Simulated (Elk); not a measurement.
# Band-structure calculation, with input and output: TiAu (part 2 of 2)

TiAu (Pm-3m, 2 atoms in the cell); DFT, LDA (Perdew-Wang), all-electron APW+lo, speed of light scaled, Dirac cores, scalar-relativistic bands, no spin polarisation (Elk 11.2.3 (patched build)); R·Gmax 7.5, 10×10×10 k-mesh. The structure derives from an entry of the Crystallography Open Database. It belongs to a series of runs on one base structure; here: speed of light scaled by 2.

Geometry of the input (Å; fractional positions):
```
3.2540  0.0000  0.0000
0.0000  3.2540  0.0000
0.0000  0.0000  3.2540
Ti 0.5000  0.5000  0.5000
Au 0.0000  0.0000  0.0000
```

INFO.OUT, continued:
```
Energies :
 Fermi                       :     0.19379007179041
 sum of occupied eigenvalues :     -11469.931155592
 electron kinetic            :      19484.191876081
 core electron kinetic       :      18523.579634717
 Coulomb                     :     -38071.304472727
 Coulomb potential           :     -30474.134356903
 nuclear-nuclear             :     -1778.1553620051
 electron-nuclear            :     -42153.309055154
 Hartree                     :      5860.1599444318
 Madelung                    :     -22834.237294276
 xc potential                :     -479.98867476990
 exchange                    :     -367.64310019961
 correlation                 :     -10.024867852696
 electron entropic           :    -0.14394201185652E-02
 total energy                :     -18964.782004119

Charges :
 core                        :    58.00000000
 valence                     :    43.00000000
 interstitial                :    2.890350307
 muffin-tins (core leakage)
  species : 1 (Ti)
   atom 1                    :    20.41782424     ( -0.7509209023E-06)
  species : 2 (Au)
   atom 1                    :    77.69182545     (  0.5887426565E-03)
 total in muffin-tins        :    98.10964969
 total calculated charge     :    100.9993726
 total charge                :    101.0000000
 error                       :   0.6274147086E-03

RMS change in Kohn-Sham potential (target) :   0.2499677276     (  0.1000000000E-05)
Absolute change in total energy (target)   :    1.146529923     (  0.1000000000E-04)

[... loops left out ...]

┌──────────────────┐
│ Loop number : 18 │
└──────────────────┘

Energies :
 Fermi                       :     0.31424987450708
 sum of occupied eigenvalues :     -11465.342296924
 electron kinetic            :      19493.533151936
 core electron kinetic       :      18522.979925714
 Coulomb                     :     -38081.097405732
 Coulomb potential           :     -30456.977354981
 nuclear-nuclear             :     -1778.1553620051
 electron-nuclear            :     -42190.437275817
 Hartree                     :      5887.4952320894
 Madelung                    :     -22852.608728242
 xc potential                :     -501.89809387890
 exchange                    :     -368.21131249913
 correlation                 :     -10.040756968911
 electron entropic           :    -0.13981533048705E-02
 total energy                :     -18965.817721417

Charges :
 core                        :    58.00000000
 valence                     :    43.00000000
 interstitial                :    2.625001911
 muffin-tins (core leakage)
  species : 1 (Ti)
   atom 1                    :    20.15981693     ( -0.7509535571E-06)
  species : 2 (Au)
   atom 1                    :    78.21518116     (  0.5164355909E-03)
 total in muffin-tins        :    98.37499809
 total calculated charge     :    100.9994608
 total charge                :    101.0000000
 error                       :   0.5392010041E-03

RMS change in Kohn-Sham potential (target) :   0.1053336537E-07 (  0.1000000000E-05)
Absolute change in total energy (target)   :   0.7154005289E-05 (  0.1000000000E-04)

Convergence targets achieved

┌──────────────────┐
│ Loop number : 19 │
└──────────────────┘

Energies :
 Fermi                       :     0.31424987947710
 sum of occupied eigenvalues :     -11465.342296536
 electron kinetic            :      19493.533152235
 core electron kinetic       :      18522.979925716
 Coulomb                     :     -38081.097405730
 Coulomb potential           :     -30456.977355085
 nuclear-nuclear             :     -1778.1553620051
 electron-nuclear            :     -42190.437275708
 Hartree                     :      5887.4952319831
 Madelung                    :     -22852.608728188
 xc potential                :     -501.89809368671
 exchange                    :     -368.21131249866
 correlation                 :     -10.040756968806
 electron entropic           :    -0.13981532865944E-02
 total energy                :     -18965.817721115

Charges :
 core                        :    58.00000000
 valence                     :    43.00000000
 interstitial                :    2.625001925
 muffin-tins (core leakage)
  species : 1 (Ti)
   atom 1                    :    20.15981693     ( -0.7509526387E-06)
  species : 2 (Au)
   atom 1                    :    78.21518115     (  0.5164355872E-03)
 total in muffin-tins        :    98.37499808
 total calculated charge     :    100.9994608
 total charge                :    101.0000000
 error                       :   0.5392009998E-03

┌──────────────────────────────┐
│ Self-consistent loop stopped │
└──────────────────────────────┘

Warning : the lowest level lies among the core levels :   -2.962515490      -2.887538767

Warning : core states of species 2 leak from the muffin-tin :   0.5164355872E-03

Wrote STATE.OUT
```

File EVALCORE.OUT:
```
Species :    1 (Ti), atom :    1
 n =  1, l =  0, k =  1 :   -177.0370808
 n =  2, l =  0, k =  1 :   -18.99112853
 n =  2, l =  1, k =  1 :   -15.80605036
 n =  2, l =  1, k =  2 :   -15.75371716

Species :    2 (Au), atom :    1
 n =  1, l =  0, k =  1 :   -2743.095573
 n =  2, l =  0, k =  1 :   -463.2672121
 n =  2, l =  1, k =  1 :   -445.2588311
 n =  2, l =  1, k =  2 :   -431.1339996
 n =  3, l =  0, k =  1 :   -108.3496152
 n =  3, l =  1, k =  1 :   -99.92065027
 n =  3, l =  1, k =  2 :   -96.84133251
 n =  3, l =  2, k =  2 :   -81.45380727
 n =  3, l =  2, k =  3 :   -80.66547339
 n =  4, l =  0, k =  1 :   -22.65327636
 n =  4, l =  1, k =  1 :   -19.02712572
 n =  4, l =  1, k =  2 :   -18.29787698
 n =  4, l =  2, k =  2 :   -11.78656748
 n =  4, l =  2, k =  3 :   -11.62350679
 n =  5, l =  0, k =  1 :   -2.887538767
```

File EFG.OUT:
```
(electric field gradient tensor is in Cartesian coordinates)


Species :    1 (Ti), atom :    1

 EFG tensor :
 -0.2955777840E-16 -0.1917658034E-16  0.3094164385E-16
 -0.1917658034E-16 -0.1048581197E-15 -0.5962586471E-18
  0.3094164385E-16 -0.5962586471E-18  0.1344158981E-15
 trace :   0.1479114197E-30
 eigenvalues :
 -0.1096495468E-15 -0.3047748537E-16  0.1401270322E-15


Species :    2 (Au), atom :    1

 EFG tensor :
 -0.8524738487E-16 -0.4422493204E-16  0.1869185170E-15
 -0.4422493204E-16  0.2980594431E-16  0.2648211151E-16
  0.1869185170E-15  0.2648211151E-16  0.5544144056E-16
 trace :   0.1386669560E-29
 eigenvalues :
 -0.2250038477E-15  0.4011226724E-16  0.1848915804E-15
```

File LINENGY.OUT:
```
Species : 1 (Ti), atom : 1
 APW functions :
  l = 0, energy derivative = 0 :   0.1500000000
  l = 1, energy derivative = 0 :   0.1500000000
  l = 2, energy derivative = 0 :   0.1500000000
  l = 3, energy derivative = 0 :   0.1500000000
  l = 4, energy derivative = 0 :   0.1500000000
  l = 5, energy derivative = 0 :   0.1500000000
  l = 6, energy derivative = 0 :   0.1500000000
  l = 7, energy derivative = 0 :   0.1500000000
  l = 8, energy derivative = 0 :   0.1500000000
 local-orbital functions :
  l.o. = 1, l = 0, energy derivative = 0 :   0.1500000000
  l.o. = 1, l = 0, energy derivative = 1 :   0.1500000000
  l.o. = 2, l = 1, energy derivative = 0 :   0.1500000000
  l.o. = 2, l = 1, energy derivative = 1 :   0.1500000000
  l.o. = 3, l = 2, energy derivative = 0 :   0.1500000000
  l.o. = 3, l = 2, energy derivative = 1 :   0.1500000000
  l.o. = 4, l = 0, energy derivative = 0 :   0.1500000000
  l.o. = 4, l = 0, energy derivative = 0 :   -1.741149170
  l.o. = 5, l = 1, energy derivative = 0 :   0.1500000000
  l.o. = 5, l = 1, energy derivative = 0 :  -0.8966651663
  l.o. = 6, l = 2, energy derivative = 0 :   0.1500000000
  l.o. = 6, l = 2, energy derivative = 1 :   0.1500000000
  l.o. = 6, l = 2, energy derivative = 2 :   0.1500000000

Species : 2 (Au), atom : 1
 APW functions :
  l = 0, energy derivative = 0 :   0.1500000000
  l = 1, energy derivative = 0 :   0.1500000000
  l = 2, energy derivative = 0 :   0.1500000000
  l = 3, energy derivative = 0 :   0.1500000000
  l = 4, energy derivative = 0 :   0.1500000000
  l = 5, energy derivative = 0 :   0.1500000000
  l = 6, energy derivative = 0 :   0.1500000000
  l = 7, energy derivative = 0 :   0.1500000000
  l = 8, energy derivative = 0 :   0.1500000000
 local-orbital functions :
  l.o. = 1, l = 0, energy derivative = 0 :   0.1500000000
  l.o. = 1, l = 0, energy derivative = 1 :   0.1500000000
  l.o. = 2, l = 1, energy derivative = 0 :   0.1500000000
  l.o. = 2, l = 1, energy derivative = 1 :   0.1500000000
  l.o. = 3, l = 2, energy derivative = 0 :   0.1500000000
  l.o. = 3, l = 2, energy derivative = 1 :   0.1500000000
  l.o. = 4, l = 3, energy derivative = 0 :   0.1500000000
  l.o. = 4, l = 3, energy derivative = 1 :   0.1500000000
  l.o. = 5, l = 3, energy derivative = 0 :   0.1500000000
  l.o. = 5, l = 3, energy derivative = 0 :   -2.961580777
  l.o. = 6, l = 1, energy derivative = 0 :   0.1500000000
  l.o. = 6, l = 1, energy derivative = 0 :   -1.642148591
  l.o. = 7, l = 2, energy derivative = 0 :   0.1500000000
  l.o. = 7, l = 2, energy derivative = 0 :   0.1452909218
  l.o. = 8, l = 3, energy derivative = 0 :   0.1500000000
  l.o. = 8, l = 3, energy derivative = 1 :   0.1500000000
  l.o. = 8, l = 3, energy derivative = 2 :   0.1500000000
```

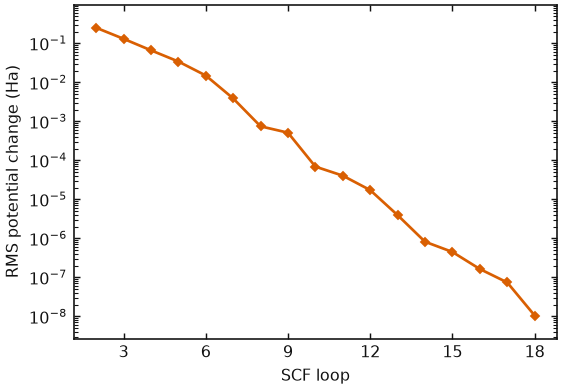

*Convergence of the self-consistent field: RMS potential change against the SCF loop.*

The residual falls at every step.

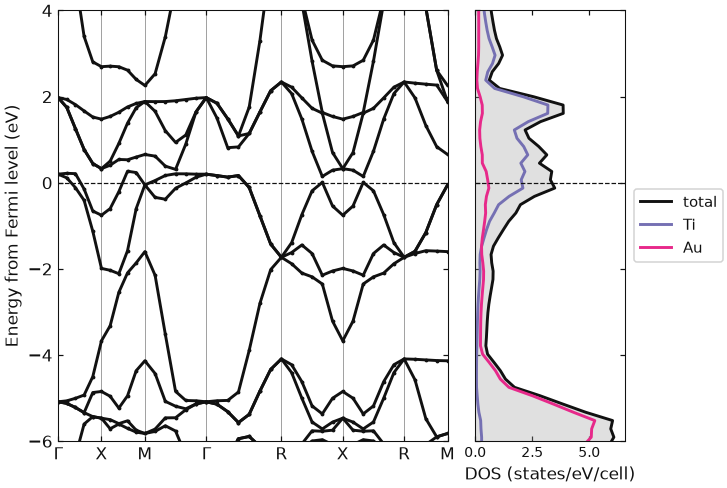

*Band structure along Γ–X–M–Γ–R–X–R–M and density of states (resolved by atom and angular momentum inside the muffin-tin spheres), with energies from the Fermi level.*

Bands cross the Fermi level: a metal at this level of theory.

Key numbers:

| quantity | value |
| --- | --- |
| outcome | converged |
| space group (tolerance 0.01 Å) | Pm-3m (221) |
| total energy | −18965.817721 hartree |
| Fermi energy | 0.314250 hartree |
| electronic character | metal |
| wall time | 33 s |
| peak memory | 0.07 GiB |

Notes:

The program warns: the lowest level lies among the core levels :   -2.962515490      -2.887538767 is it the species file's wish, or a core state in the basis a second time?; core states of species 2 leak from the muffin-tin. Spin–orbit coupling is left out, which matters for Au.

Hardware: one thread of Arm Neoverse V1. The host was shared with other jobs.
